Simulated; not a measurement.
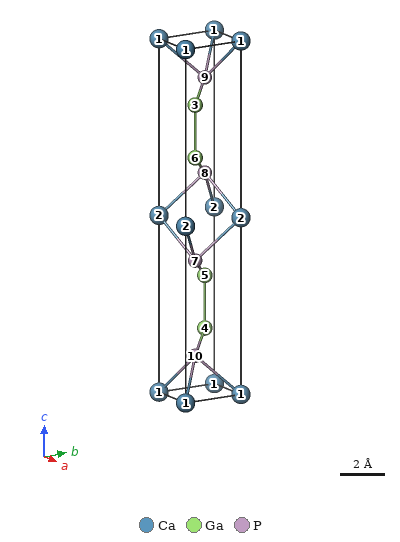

Figure 1. The input geometry (ball-and-stick view of the cell of the calculation, seen slightly off an axis; atoms are numbered from 1 in the order of the input). Near neighbours in the crystal (not all of them lie inside the picture): Ca has 6 P at 2.90 Å; Ga has 1 Ga at 2.44 Å and 3 P at 2.42 Å; P has 3 Ca at 2.90 Å and 3 Ga at 2.42 Å.

## Run report: CaGa2P2, single-point calculation (part 1 of 2)

The run: single-point calculation of CaGa2P2 (P6₃/mmc, 10 atoms in the cell). Method and program: DFT, r2SCAN+rVV10, plane waves, PAW, no spin polarisation.

The structure derives from a Materials Project entry. The geometry comes from this level: r2scan-rvv10. Figures and captions count atoms from 1; the log counts them from 0 in places.

## The program's output
```
scf.n_extra_bands = 6 over 46 filled bands (N_el = 92.0): the run solves 52 bands
Engine: dft, aarch64-unknown-linux-gnu
Pseudopotentials: kind: paw
Pseudopotential: Ca, paw, valence charge 10, recommended cutoff 500 eV (meta_gga), Ca.paw
Pseudopotential: Ga, paw, valence charge 13, recommended cutoff 500 eV (meta_gga), Ga.paw
Pseudopotential: P, paw, valence charge 5, recommended cutoff 500 eV (meta_gga), P.paw
Functional definition: r2SCAN+rVV10
  parameter k0 = 0.174
  parameter k1 = 0.065
  parameter a1 = 4.9479
  exchange = r2scan_x(k0 = k0, k1 = k1, a1 = a1)
  correlation = r2scan_c + rvv10(11.95, 0.0093)
Crystal: 10 atoms, lattice volume = 207.218 Å³
Basis set: ecut = 500 eV, 5177 PW (Γ), exchange–correlation on 128×128×540 points (64 copies of the dense FFT grid, shifted against one another)
Bands: 52, of which v1, the nominal top of the filled ones, is band 46 counted from 1 (45 counted from 0)
Symmetry: 24 space group operations
Space group: P63/mmc (ITA 194), of the structure as read, at distance tolerance 5.9e-5 Å
k-points: 38 of 288
Non-local potential: Ca, projectors of the file, l = 0: 3, l = 1: 2, l = 2: 2
Non-local potential: Ga, projectors of the file, l = 0: 2, l = 1: 2, l = 2: 3, l = 3: 1
Non-local potential: P, projectors of the file, l = 0: 2, l = 1: 2, l = 2: 2
PAW form: soft (Blöchl's): semilocal exchange-correlation on the pseudo side does not see the compensation charge
rVV10 density: all electrons in the spheres
PAW frozen core: Ca, regenerated for the run's functional (the file was generated under x = pbe(κ = 0.804, μ = 0.2195149727645171), c = pbe(β = 0.06672455060314922))
PAW frozen core: Ga, regenerated for the run's functional (the file was generated under x = pbe(κ = 0.804, μ = 0.2195149727645171), c = pbe(β = 0.06672455060314922))
PAW frozen core: P, regenerated for the run's functional (the file was generated under x = pbe(κ = 0.804, μ = 0.2195149727645171), c = pbe(β = 0.06672455060314922))
PAW one-centre angular grid: Ca, 302 points (default); XC on 160 Gauss nodes
PAW one-centre angular grid: Ga, 590 points (default); XC on 160 Gauss nodes
PAW one-centre angular grid: P, 302 points (default); XC on 160 Gauss nodes
Initial density: superposition of atomic densities (neutral atoms: chi_scale 0, normalization atom), corrected by the library's trained network
Initial wavefunctions: pseudopotential atomic-orbital guess
Functional: x = r2scan, c = r2scan + rvv10(b = 11.95, C = 0.0093); τ floored in thin density (d = 2e-4 eV/Å³)
SCF iter   1: F=—  HF=-21840.982131 eV  |F-HF|=—  |Δ(HF+E_count)|=         —  Δρ=8.48e-3  dr2=2.19e-1  dr2_τ=3.33e-2  ethr=1.77e-3  ⟨swp⟩=10.1  Hψ=9077  notcnv=0
preconditioner: auto → Resta (q_TF=auto, 2.383 Å⁻¹)  ε∞=3.7  [insulator: Δε(μ)=0.411 eV  Ē_g=14.698 eV  σ=0.030 eV  W_gap=1.00  n_scr=54 (ndim 8)  ℏωp=24.2 eV  f_vac=0.009  D(μ)=0.00/eV (n_scr^D=0)  ε∞_Penn≈3.7]
SCF iter   2: F=—  HF=-21841.110521 eV  |F-HF|=—  |Δ(HF+E_count)|=   1.28e-1  Δρ=2.91e-3  dr2=1.29e-2  dr2_τ=6.20e-4  ethr=2.38e-4  ⟨swp⟩=3.6  Hψ=4209  notcnv=0  defer=52
SCF iter   3: F=—  HF=-21841.108426 eV  |F-HF|=—  |Δ(HF+E_count)|=   2.10e-3  Δρ=2.05e-3  dr2=5.00e-3  dr2_τ=7.88e-5  ethr=1.40e-5  ⟨swp⟩=2.1  Hψ=3759  notcnv=0  defer=52
SCF iter   4: F=—  HF=-21841.108302 eV  |F-HF|=—  |Δ(HF+E_count)|=   1.24e-4  Δρ=3.59e-4  dr2=2.52e-4  dr2_τ=2.05e-5  ethr=5.43e-6  ⟨swp⟩=2.0  Hψ=3746  notcnv=0  defer=52
SCF iter   5: F=—  HF=-21841.108323 eV  |F-HF|=—  |Δ(HF+E_count)|=   2.12e-5  Δρ=1.12e-4  dr2=2.35e-5  dr2_τ=2.08e-6  ethr=2.74e-7  ⟨swp⟩=2.0  Hψ=3410  notcnv=0  defer=52
SCF iter   6: F=—  HF=-21841.108122 eV  |F-HF|=—  |Δ(HF+E_count)|=   2.01e-4  Δρ=2.40e-5  dr2=1.30e-6  dr2_τ=1.08e-7  ethr=2.55e-8  ⟨swp⟩=2.5  Hψ=3691  notcnv=0  defer=52
SCF iter   7: F=-21841.108123 eV  HF=-21841.108123 eV  |F-HF|=3.29e-8  |Δ(HF+E_count)|=   4.56e-7  Δρ=4.74e-6  dr2=4.37e-8  dr2_τ=2.81e-9  ethr=1.09e-10  ⟨swp⟩=15.7  Hψ=17006  notcnv=0
SCF 1 converged in 7 iterations: F = -21841.108123 eV  dr2 = 4.37e-8
  greatest PAW one-centre occupation: 0.995 electrons in one spin orbital (limit 2), on the Ca atom at site 1 (counted from 0), in its partial waves of l = 0
```

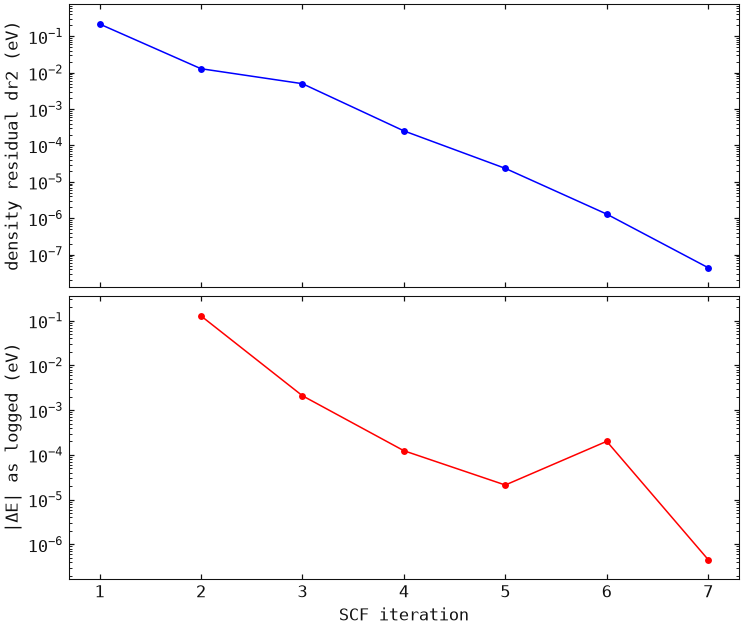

Figure 2. Convergence of the self-consistent field: density residual dr2 and size of the energy change against the SCF iteration. The residual falls at every step.

```
NSCF: frozen V_eff on 6 k-points
SCF converged after 7 iterations
Free energy (F): -21841.108123 eV
Harris-Foulkes:  -21841.108123 eV  (|F-HF|=3.29e-8)
Internal energy: -21841.108115 eV  (E = F + TS)
E sigma→0 (E₀):  -21841.108119 eV
Entropy (-TS):   -0.000008 eV (-0.001 meV/atom)
Fermi energy:    8.941306 eV
--- Per-component energies (eV) ---
  E_band       = -502.021517
  E_kinetic    = 1300.479566
  E_local      = -10201.513277  (includes V_loc(G=0)·N_el)
  E_nonlocal   = 1964.897609
  E_hartree    = 4561.903809
  E_xc         = -751.955669
  E_vxc        = -888.394328  (∫ρ·V_xc dr)
  E_paw        = -12043.323715  (= ΣΔE_a)
  E_vpaw       = -1848.482772  (= ΣTr[D̂ρ^β])
  E_aug_tail   = -0.000057  (compensation charges beyond the density's cutoff)
  E_vtau       = 47.184100  (kinetic-family band-sum trace: ∫τ·v_τ [+ j·A + Jᵃ·Aᵃ] dr)
  E_ewald      = -6668.179403
  E_core_change = -3.416979  (= ΣΔE_core)
  E_smearing   = -0.000008  (= −TS)
  E_closure    = 0.000000  (closes the sum)
  Σ components = -21841.108123   (vs F -21841.108123, Δ=0.00e0)
--- Forces (eV/Å), atoms counted from 1 ---
  atom   1  Ca     0.00000000     0.00000000     0.00000000
  atom   2  Ca     0.00000000    -0.00000000     0.00000000
  atom   3  Ga    -0.00000000    -0.00000000    -0.00679654
  atom   4  Ga     0.00000000     0.00000000     0.00679654
  atom   5  Ga     0.00000000     0.00000000    -0.00679654
  atom   6  Ga    -0.00000000    -0.00000000     0.00679654
  atom   7  P      0.00000000    -0.00000000     0.00696316
  atom   8  P      0.00000000     0.00000000    -0.00696316
  atom   9  P      0.00000000     0.00000000     0.00696316
  atom  10  P     -0.00000000    -0.00000000    -0.00696316
  max |Σ_I F_I| component: 5.09e-17 eV/Å
--- Stress (GPa, compression-positive) ---
       -0.002507       0.000000       0.000000
        0.000000      -0.002507       0.000000
        0.000000       0.000000       0.015175
  P = ⅓ Tr σ = 0.0034 GPa (0.034 kbar)
--- Band table (eV; the first three rows and the last of 38) ---
  k-point 0: bands = ["-34.5279", "-34.5279", "-14.7735", "-14.7734", "-14.6170", "-14.6170", "-14.6170", "-14.6170", "-7.4166", "-7.4166", "-7.2832", "-7.2832", "-7.2831", "-7.2831", "-7.2150", "-7.2150", "-7.2148", "-7.2148", "-7.2133", "-7.2133", "-7.2131", "-7.2131", "-7.0536", "-7.0536", "-7.0534", "-7.0534", "-7.0183", "-7.0179", "-4.7064", "-4.4392", "-4.3094", "-3.9706", "1.4031", "2.1177", "3.5933", "5.2632", "6.6530", "6.6530", "6.7276", "6.8081", "6.8081", "7.0789", "7.0789", "7.2987", "7.2987", "8.7612", "10.1063", "10.2435", "10.3307", "10.4391", "10.6778", "10.6778"]
  k-point 1: bands = ["-34.5279", "-34.5279", "-14.7735", "-14.7735", "-14.6170", "-14.6170", "-14.6170", "-14.6170", "-7.4166", "-7.4166", "-7.2832", "-7.2832", "-7.2832", "-7.2832", "-7.2149", "-7.2149", "-7.2149", "-7.2149", "-7.2132", "-7.2132", "-7.2132", "-7.2132", "-7.0535", "-7.0535", "-7.0535", "-7.0535", "-7.0181", "-7.0181", "-4.6188", "-4.6188", "-4.0947", "-4.0947", "1.6907", "1.6907", "4.3537", "4.3537", "6.7136", "6.7136", "6.7136", "6.7136", "7.2050", "7.2050", "7.2050", "7.2050", "7.7550", "7.7550", "10.2350", "10.2350", "10.4088", "10.4088", "10.8663", "10.8663"]
  k-point 2: bands = ["-34.5270", "-34.5270", "-14.7706", "-14.7705", "-14.6286", "-14.6286", "-14.6195", "-14.6195", "-7.4152", "-7.4151", "-7.2892", "-7.2888", "-7.2823", "-7.2822", "-7.2204", "-7.2203", "-7.2145", "-7.2143", "-7.2120", "-7.2119", "-7.2113", "-7.2111", "-7.0586", "-7.0583", "-7.0539", "-7.0537", "-7.0104", "-7.0103", "-4.6173", "-4.3614", "-4.2231", "-3.8990", "1.4714", "2.1325", "3.6706", "5.0983", "6.1546", "6.2216", "6.5173", "6.5418", "6.6014", "6.7169", "6.8945", "7.0192", "7.1319", "8.5234", "10.3399", "10.3925", "10.5259", "10.7456", "10.8686", "10.9821"]
  k-point 37: bands = ["-34.5124", "-34.5124", "-14.7332", "-14.7332", "-14.7332", "-14.7332", "-14.7237", "-14.7237", "-7.3873", "-7.3873", "-7.3636", "-7.3636", "-7.2892", "-7.2892", "-7.2829", "-7.2829", "-7.2159", "-7.2159", "-7.1897", "-7.1897", "-7.1758", "-7.1758", "-7.0746", "-7.0746", "-7.0714", "-7.0714", "-6.9452", "-6.9452", "-2.2552", "-2.2552", "-2.0897", "-2.0897", "0.4206", "0.4206", "1.5290", "1.5290", "3.2954", "3.2954", "3.8981", "3.8981", "5.1541", "5.1541", "5.6101", "5.6101", "6.0200", "6.0200", "9.9876", "9.9876", "10.2572", "10.2572", "11.8978", "11.8978"]
```

## File bands.tsv
```
# k_distance	band_0	band_1	band_2	band_3	band_4	band_5	band_6	band_7	band_8	band_9	band_10	band_11	band_12	band_13	band_14	band_15	band_16	band_17	band_18	band_19	band_20	band_21	band_22	band_23	band_24	band_25	band_26	band_27	band_28	band_29	band_30	band_31	band_32	band_33	band_34	band_35	band_36	band_37	band_38	band_39	band_40	band_41	band_42	band_43	band_44	band_45	band_46	band_47	band_48	band_49	band_50	band_51
# fermi_ev = 8.941306
# lock_threshold_ev = 1e-6
# [0, 0, 0] at k_distance = 0.000000
# [0.5, 0, 0] at k_distance = 0.947864
# [0.3333333333, 0.3333333333, 0] at k_distance = 1.495113
# [0, 0, 0.5] at k_distance = 2.606378
# [0.5, 0, 0.5] at k_distance = 3.554241
# [0.3333333333, 0.3333333333, 0.5] at k_distance = 4.101491
# levels_relative_to = fermi_ev
# free_energy_ev = -21841.108123
# largest_residual_norms_ev = 5.096e-4 1.798e-3 2.316e-4 2.546e-4 2.569e-4 2.193e-4 2.552e-4 1.446e-3 2.276e-4 2.616e-4 2.694e-4 1.457e-3 1.431e-3 1.697e-3 1.545e-3 1.579e-3 1.388e-3 1.828e-3 1.998e-4 1.355e-3 1.504e-3 1.746e-3 1.581e-3 1.882e-3 1.659e-3 1.720e-3 1.997e-3 2.114e-3 1.164e-3 1.164e-3 1.081e-3 1.253e-3 1.073e-3 1.020e-3 1.011e-3 1.123e-3 6.057e-4 7.383e-4 6.225e-4 1.259e-3 1.182e-3 1.314e-3 6.426e-4 7.392e-4 9.602e-4 1.094e-3 8.147e-4 1.474e-3 1.707e-3 1.401e-3 1.383e-3 1.674e-3
0.000000	-43.469183	-43.469181	-23.714828	-23.714739	-23.558281	-23.558281	-23.558280	-23.558280	-16.357916	-16.357875	-16.224554	-16.224554	-16.224427	-16.224427	-16.156267	-16.156267	-16.156111	-16.156111	-16.154592	-16.154592	-16.154375	-16.154375	-15.994922	-15.994922	-15.994728	-15.994728	-15.959607	-15.959212	-13.647746	-13.380556	-13.250716	-12.911863	-7.538197	-6.823598	-5.348052	-3.678123	-2.288301	-2.288301	-2.213684	-2.133165	-2.133165	-1.862400	-1.862400	-1.642582	-1.642582	-0.180065	1.164986	1.302167	1.389409	1.497757	1.736535	1.736535
```

Run time: the r2SCAN+rVV10 single point behind this (10 atoms in its input) took 20 s (wall time) on 4 threads of Arm Neoverse V1, with a peak memory of 1.4 GiB. Command: `dft run input.yaml --threads 4 --pin off --max-ram 4608MiB --backend cpu --events-out ev --progress --plain --runs-dir out`. The host was shared with other jobs. The program was a development build.
